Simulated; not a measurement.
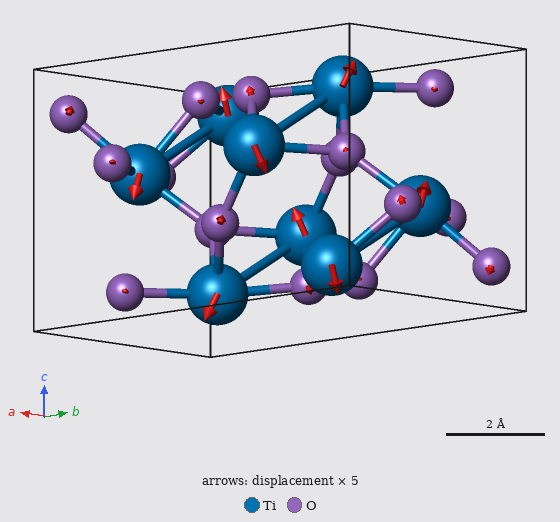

A relaxation of solid TiO₂ (set up in Pbca) (coarse preliminary run). The starting structure is drawn; red arrows show the displacements (the part carried along by the change of the cell is left out), 5 times their true length.

The picture is a ball-and-stick view of the cell of the calculation, seen from a free direction.

The calculation used DFT PBE, scalar-relativistic, plane waves, PAW.

The input:
```yaml
crystal:
  lattice:
    - [5.145, 0.0, 0.0]
    - [0.0, 9.185, 0.0]
    - [0.0, 0.0, 5.447]
  atoms:
    - { symbol: Ti, position: [0.127, 0.127, 0.887] }
    - { symbol: Ti, position: [0.627, 0.373, 0.113] }
    - { symbol: Ti, position: [0.873, 0.627, 0.613] }
    - { symbol: Ti, position: [0.373, 0.873, 0.387] }
    - { symbol: Ti, position: [0.873, 0.873, 0.113] }
    - { symbol: Ti, position: [0.373, 0.627, 0.887] }
    - { symbol: Ti, position: [0.127, 0.373, 0.387] }
    - { symbol: Ti, position: [0.627, 0.127, 0.613] }
    - { symbol: O, position: [0.465, 0.23, 0.895] }
    - { symbol: O, position: [0.965, 0.27, 0.105] }
    - { symbol: O, position: [0.535, 0.73, 0.605] }
    - { symbol: O, position: [0.035, 0.77, 0.395] }
    - { symbol: O, position: [0.535, 0.77, 0.105] }
    - { symbol: O, position: [0.035, 0.73, 0.895] }
    - { symbol: O, position: [0.465, 0.27, 0.395] }
    - { symbol: O, position: [0.965, 0.23, 0.605] }
    - { symbol: O, position: [0.82, 0.01, 0.845] }
    - { symbol: O, position: [0.32, 0.49, 0.155] }
    - { symbol: O, position: [0.18, 0.51, 0.655] }
    - { symbol: O, position: [0.68, 0.99, 0.345] }
    - { symbol: O, position: [0.18, 0.99, 0.155] }
    - { symbol: O, position: [0.68, 0.51, 0.845] }
    - { symbol: O, position: [0.82, 0.49, 0.345] }
    - { symbol: O, position: [0.32, 0.01, 0.655] }
basis:
  ecutwfc: 420
kpoints:
  mp_grid: { grid: [4, 2, 4] }
hamiltonian:
  xc: pbe
scf:
  occupations: { method: gaussian, width: 0.1 }
output:
  forces: true
  stress: true
  eigenvalues: true
relax:
  adjacent_minimum: "off"
  f_tol: 0.05
  max_steps: 80
  cell: { stress_tol: 0.5 }
```

Launched with:
```bash
dft run input.yaml --threads 4 --pin off --max-ram 10240MiB --backend cpu --events-out ev --progress --plain --runs-dir out
```

Q: Atoms of which element are displaced furthest, and by how much?

A: Titanium: up to 0.13 Å, against 0.04 Å for oxygen.

Q: What did the optimiser do to the structure, and how much energy did it gain?

A: After 7 accepted moves (8 points after the start) the energy has fallen by 0.425 eV per cell of the calculation. Largest force component: 0.68 eV/Å at the start, 0.0048 eV/Å at the end. The pressure goes from 5.39 to 0.21 GPa. At 1 point the geometry stayed and the basis and grid were re-selected for the new cell (energy shift of 28.4 meV per cell of the calculation at most each time). The largest moves relative to the cell, 0.13 Å, are those of 8 atoms (Ti1, Ti2, Ti3, Ti4 and others). Ti5 goes roughly along [−1 0 −2]. By element the largest moves are Ti 0.13 Å, O 0.04 Å. Cell: a 5.145 → 5.169 Å (+0.5 %), b 9.185 → 9.255 Å (+0.8 %), c 5.447 → 5.501 Å (+1.0 %). Volume +2.2 %. Near-neighbour distances that change, for instance: Ti1–Ti8 2.974 → 3.115 Å, Ti1–O16 1.987 → 2.097 Å, Ti1–O24 1.933 → 2.026 Å, Ti1–O17 1.924 → 2.015 Å. Among the angles between lasting bonds that change: Ti1–O16–Ti7 127.6° → 123.4°, Ti1–O16–Ti8 97.1° → 101.3°. The space group stays Pbca (No. 61). The run took 3.8 min on 4 threads of Intel(R) Xeon(R) Processor @ 2.50GHz (Skylake/Cascade Lake), on a shared host, peak memory 1.3 GiB.
